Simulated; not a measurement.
# Mending a single-point calculation on SiC

System: SiC (I-4m2, 2 atoms in the cell).
Method of run A: DFT, PBE, plane waves, PAW, no spin polarisation.

The structure derives from an entry of the Crystallography Open Database. Some settings of this run were made unusual or wrong on purpose. Text and figures count atoms from 1; the logs count them from 0 in places.

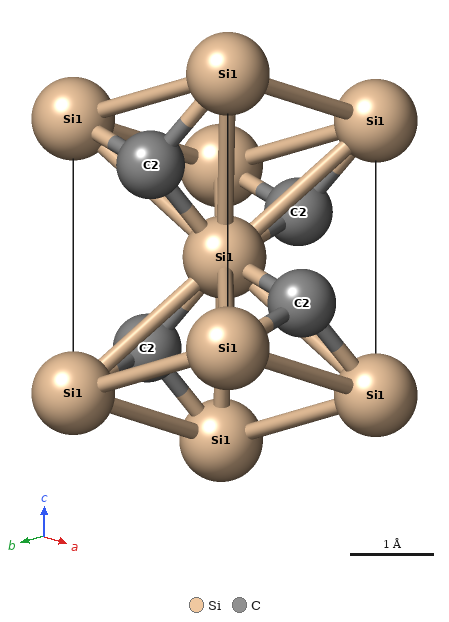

Fig. 1: The input geometry (ball-and-stick view of the cell 2 times as large as that of the calculation, set on its symmetry axes, seen at an oblique angle; atoms are numbered from 1 in the order of the input). Near neighbours in the crystal (not all of them lie inside the picture): Si has 4 C at 1.57 Å and 12 Si at 2.54 to 2.60 Å; C has 4 Si at 1.57 Å.

## Input, run A
```yaml
crystal:
  lattice:
    - [0.0, 1.83948584, 1.75189128]
    - [1.83948584, 0.0, 1.75189128]
    - [1.83948584, 1.83948584, 0.0]
  atoms:
    - { symbol: Si, position: [0.0, 0.0, 0.0] }
    - { symbol: C, position: [0.75, 0.75, 0.75] }
basis:
  ecutwfc: 420
kpoints:
  mp_grid: { grid: [10, 10, 10] }
hamiltonian:
  xc: pbe
scf:
  occupations: { method: gaussian, width: 0.05 }
  max_iter: 100
output:
  forces: true
  eigenvalues: true
  stress: true
```

Command:
```bash
dft run input.yaml --threads 2 --pin off --max-ram 5120MiB --backend cpu --events-out ev --progress --plain --runs-dir out
```

Hardware: 2 threads of Intel Xeon @ 2.50GHz (Skylake/Cascade Lake), 189 GiB of memory available, shared host.

## Output, shortened to warnings, some set-up lines, iterations and results (run A)
```
Basis set: ecut = 420 eV, 257 PW (Γ), exchange–correlation on 36×36×36 points (8 copies of the dense FFT grid, shifted against one another)
Symmetry: 8 space group operations
k-points: 102 of 1000 (time reversal used)
Initial density: superposition of atomic densities (neutral atoms: chi_scale 0, normalization atom), corrected by the library's trained network
[...]
SCF iter   1: F=—  HF=-880.750470 eV  |F-HF|=—  |Δ(HF+E_count)|=         —  Δρ=1.90e-2  dr2=2.85e-2  ethr=1.77e-3  ⟨swp⟩=6.0  Hψ=6800  notcnv=0
SCF iter   2: F=—  HF=-880.743858 eV  |F-HF|=—  |Δ(HF+E_count)|=   6.61e-3  Δρ=5.86e-3  dr2=2.55e-3  ethr=3.56e-4  ⟨swp⟩=2.4  Hψ=2156  notcnv=0
SCF iter   3: F=—  HF=-880.744338 eV  |F-HF|=—  |Δ(HF+E_count)|=   4.80e-4  Δρ=2.01e-3  dr2=2.82e-4  ethr=3.19e-5  ⟨swp⟩=1.0  Hψ=816  notcnv=0
SCF iter   4: F=—  HF=-880.744455 eV  |F-HF|=—  |Δ(HF+E_count)|=   1.16e-4  Δρ=1.29e-4  dr2=5.30e-7  ethr=3.53e-6  ⟨swp⟩=2.0  Hψ=1163  notcnv=0
SCF iter   5: F=—  HF=-880.744440 eV  |F-HF|=—  |Δ(HF+E_count)|=   1.44e-5  Δρ=9.94e-6  dr2=4.38e-9  ethr=6.63e-9  ⟨swp⟩=2.5  Hψ=1179  notcnv=0
SCF iter   6: F=-880.744440 eV  HF=-880.744440 eV  |F-HF|=9.78e-12  |Δ(HF+E_count)|=   1.45e-9  Δρ=5.92e-7  dr2=1.19e-11  ethr=5.47e-11  ⟨swp⟩=1.7  Hψ=2867  notcnv=0
SCF 1 converged in 6 iterations: F = -880.744440 eV  dr2 = 1.19e-11
SCF converged after 6 iterations
Free energy (F): -880.744440 eV
Harris-Foulkes:  -880.744440 eV  (|F-HF|=9.78e-12)
Internal energy: -880.744369 eV  (E = F + TS)
E sigma→0 (E₀):  -880.744405 eV
Entropy (-TS):   -0.000071 eV (-0.036 meV/atom)
Fermi energy:    18.324978 eV
--- Per-component energies (eV) ---
  E_band       = 85.053493
  E_kinetic    = 174.091825
  E_local      = -70.551108  (includes V_loc(G=0)·N_el)
  E_nonlocal   = 64.402206
  E_hartree    = 27.149994
  E_xc         = -117.259201
  E_vxc        = -124.407765  (∫ρ·V_xc dr)
  E_paw        = -615.575872  (= ΣΔE_a)
  E_vpaw       = -12.781688  (= ΣTr[D̂ρ^β])
  E_aug_tail   = 0.000015  (compensation charges beyond the density's cutoff)
  E_ewald      = -343.002229
  E_smearing   = -0.000071  (= −TS)
  E_closure    = 0.000000  (closes the sum)
  Σ components = -880.744440   (vs F -880.744440, Δ=0.00e0)
--- Forces (eV/Å), atoms counted from 1 ---
  atom   1  Si    -0.00000000     0.00000000     0.00000000
  atom   2  C      0.00000000    -0.00000000     0.00000000
  max |Σ_I F_I| component: 2.22e-16 eV/Å
--- Stress (GPa, compression-positive) ---
      350.883246       0.000000      -0.000000
       -0.000000     350.883246       0.000000
        0.000000       0.000000     350.861497
  P = ⅓ Tr σ = 350.8760 GPa (3508.760 kbar)
```

Question: What should be changed in this input?

Answer: A setting was made wrong on purpose: a lattice far too small (`crystal.lattice`). The atoms are squeezed together and the pressure is enormous. The run converged all the same; its numbers are those of the faulty input and shouldn't be used.

A run of the same system that converges differs from this input as follows (lines with − go, lines with + come):
```diff
-    - [0.0, 1.83948584, 1.75189128]
-    - [1.83948584, 0.0, 1.75189128]
-    - [1.83948584, 1.83948584, 0.0]
+    - [0.0, 2.0803708902, 2.0803708902]
+    - [2.0803708902, 0.0, 2.0803708902]
+    - [2.0803708902, 2.0803708902, 0.0]
-  max_iter: 100
```

## Output, shortened to warnings, some set-up lines, iterations and results (run B)
```
Basis set: ecut = 420 eV, 339 PW (Γ), exchange–correlation on 40×40×40 points (8 copies of the dense FFT grid, shifted against one another)
Symmetry: 24 space group operations
k-points: 47 of 1000 (time reversal used)
Initial density: superposition of atomic densities (neutral atoms: chi_scale 0, normalization atom), corrected by the library's trained network
[...]
SCF iter   1: F=—  HF=-886.796048 eV  |F-HF|=—  |Δ(HF+E_count)|=         —  Δρ=1.59e-3  dr2=2.25e-4  ethr=1.77e-3  ⟨swp⟩=5.6  Hψ=3084  notcnv=0
SCF iter   2: F=—  HF=-886.796236 eV  |F-HF|=—  |Δ(HF+E_count)|=   1.88e-4  Δρ=7.75e-4  dr2=5.83e-5  ethr=2.82e-6  ⟨swp⟩=2.1  Hψ=846  notcnv=0
SCF iter   3: F=—  HF=-886.796333 eV  |F-HF|=—  |Δ(HF+E_count)|=   9.70e-5  Δρ=3.67e-4  dr2=2.36e-5  ethr=7.29e-7  ⟨swp⟩=2.1  Hψ=539  notcnv=0
SCF iter   4: F=—  HF=-886.796327 eV  |F-HF|=—  |Δ(HF+E_count)|=   6.05e-6  Δρ=5.55e-5  dr2=5.68e-7  ethr=2.95e-7  ⟨swp⟩=2.2  Hψ=552  notcnv=0
SCF iter   5: F=-886.796327 eV  HF=-886.796327 eV  |F-HF|=2.82e-9  |Δ(HF+E_count)|=   1.70e-7  Δρ=8.79e-6  dr2=5.80e-9  ethr=7.10e-9  ⟨swp⟩=2.5  Hψ=549  notcnv=0
SCF iter   6: F=-886.796327 eV  HF=-886.796327 eV  |F-HF|=2.61e-12  |Δ(HF+E_count)|=   4.66e-9  Δρ=2.81e-7  dr2=1.04e-11  ethr=7.25e-11  ⟨swp⟩=1.7  Hψ=1173  notcnv=0
SCF 1 converged in 6 iterations: F = -886.796327 eV  dr2 = 1.04e-11
SCF converged after 6 iterations
Free energy (F): -886.796327 eV
Harris-Foulkes:  -886.796327 eV  (|F-HF|=2.61e-12)
Internal energy: -886.796327 eV  (E = F + TS)
E sigma→0 (E₀):  -886.796327 eV
Fermi energy:    11.929813 eV
--- Per-component energies (eV) ---
  E_band       = 40.447908
  E_kinetic    = 143.759239
  E_local      = -96.031172  (includes V_loc(G=0)·N_el)
  E_nonlocal   = 53.923882
  E_hartree    = 30.743257
  E_xc         = -108.112538
  E_vxc        = -112.750098  (∫ρ·V_xc dr)
  E_paw        = -612.793807  (= ΣΔE_a)
  E_vpaw       = -9.940446  (= ΣTr[D̂ρ^β])
  E_aug_tail   = 0.000017  (compensation charges beyond the density's cutoff)
  E_ewald      = -298.285205
  E_smearing   = -0.000000  (= −TS)
  E_closure    = 0.000000  (closes the sum)
  Σ components = -886.796327   (vs F -886.796327, Δ=0.00e0)
--- Forces (eV/Å), atoms counted from 1 ---
  atom   1  Si    -0.00000000     0.00000000    -0.00000000
  atom   2  C      0.00000000     0.00000000    -0.00000000
  max |Σ_I F_I| component: 1.67e-16 eV/Å
--- Stress (GPa, compression-positive) ---
       44.050174       0.000000      -0.000000
        0.000000      44.050174       0.000000
       -0.000000       0.000000      44.050174
  P = ⅓ Tr σ = 44.0502 GPa (440.502 kbar)
```

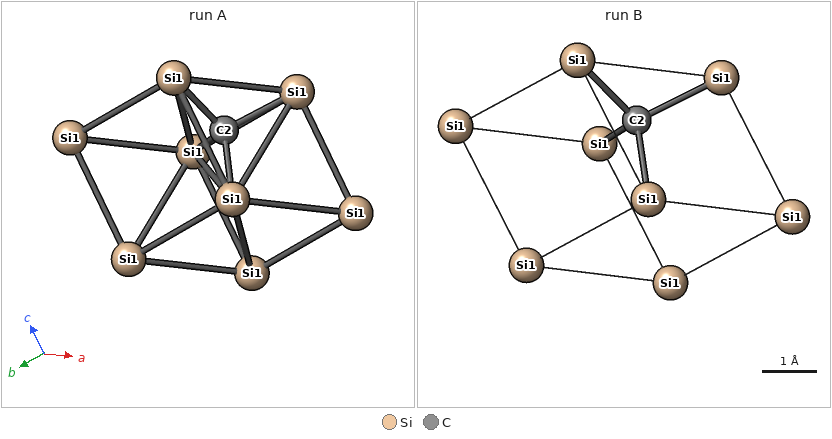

Fig. 2: The two input geometries at one scale (ball-and-stick view of the reduced cell, seen at an oblique angle). No atom moves by more than 0.005 Å relative to the cell. Cell: a = b = c 2.540 → 2.942 Å (+15.8 %), α 92.8° → 90.0°, β 118.4° → 120.0°, γ 118.4° → 120.0°. Volume +51.9 %. Among the contacts that change: Si1–Si1 2.540 → 2.942 Å, Si1–C2 1.568 → 1.802 Å.

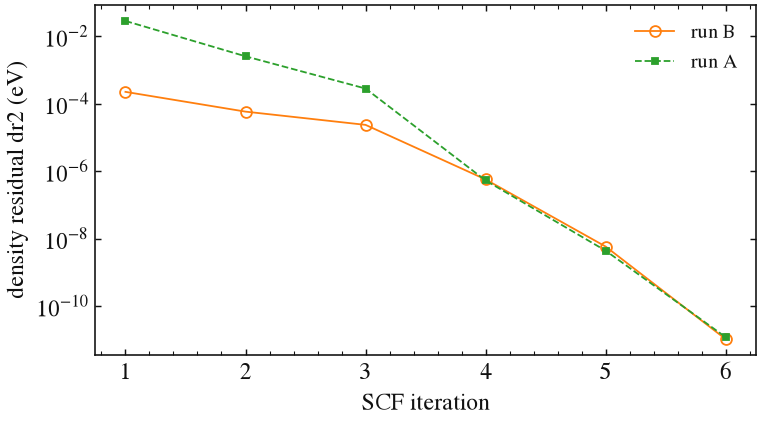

Fig. 3: Convergence of the two runs: density residual dr2 against the SCF iteration. Run B takes 6 iterations in all, and run A takes 6.

## The two runs side by side

```csv
quantity,run A,run B
outcome,converged,converged
free energy per atom (eV),−440.3722,−443.3982
gap on the mesh (eV),0.00,1.22
pressure (GPa),350.88,44.05
volume per atom (Å³),5.93,9.00
largest force (eV/Å),0.000,0.000
SCF iterations,6,6
irreducible k-points,102,47
plane waves at Γ,257,339
wall time (shared host),3.3 s,2.2 s
```

With the same functional and potentials, run B lies 3025.9 meV per atom lower. A gap of 1.22 eV opens on the mesh, where run A has none. The pressure goes from 350.88 to 44.05 GPa. The volume per atom goes from 5.93 to 9.00 Å³. The number of SCF iterations is the same. The irreducible k-points go from 102 to 47. The plane waves at Γ go from 257 to 339. On the same kind of shared host run B took about 0.67 times as long.

Notes on run B: The cell is under a pressure of 44 GPa at this level, so it is not at its equilibrium volume.
